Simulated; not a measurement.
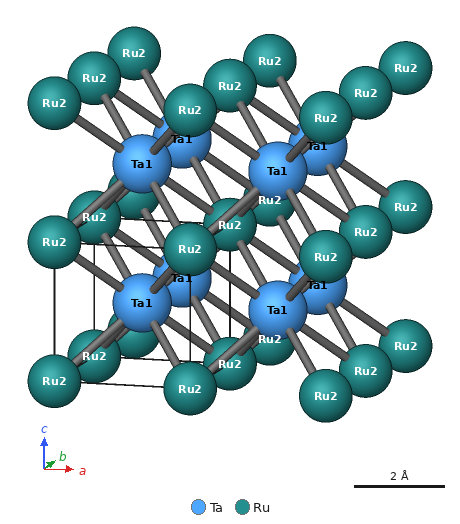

This is a crystal of TaRu (set up in Pm-3m). The picture is a ball-and-stick view of the cell of the calculation, repeated 2 × 2 × 2 with one cell outlined, seen from a free direction.

Level of theory: DFT r2SCAN, scalar-relativistic, plane waves, PAW. (plane-wave cutoff 500 eV; k-point mesh 14 × 14 × 14; occupations gaussian; smearing width 0.1 eV; no spin polarisation)

The variant: The crystal is put under a hydrostatic pressure of 30 GPa. Cell and atoms are relaxed at that pressure.

Predict the response.

It costs 119 meV per atom. Pressure: 0.0 GPa before, 30.0 GPa after. Both are metals. The drawn cell changes as follows: a = b = c 3.155 → 3.059 Å (−3.0 %); the volume changes by −8.8 %. The atoms keep their places relative to the cell (all moves are under 0.005 Å). Among the bonded contacts that change: Ru–Ta 2.732 → 2.649 Å. The space group stays Pm-3m (No. 221).

Drawn alike, the variant:

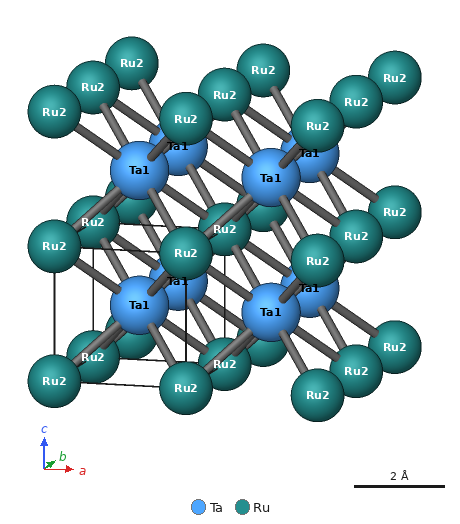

Of two of the runs behind this (inputs of 2 atoms), the shorter took 27 s of wall time and the longer 45 s, on one thread of Arm Neoverse V2 or Intel Xeon Platinum 8259CL (Skylake/Cascade Lake). Of these: r2SCAN cell relaxation, 45 s. The hosts were shared, so the times are rough. The program was a development build.
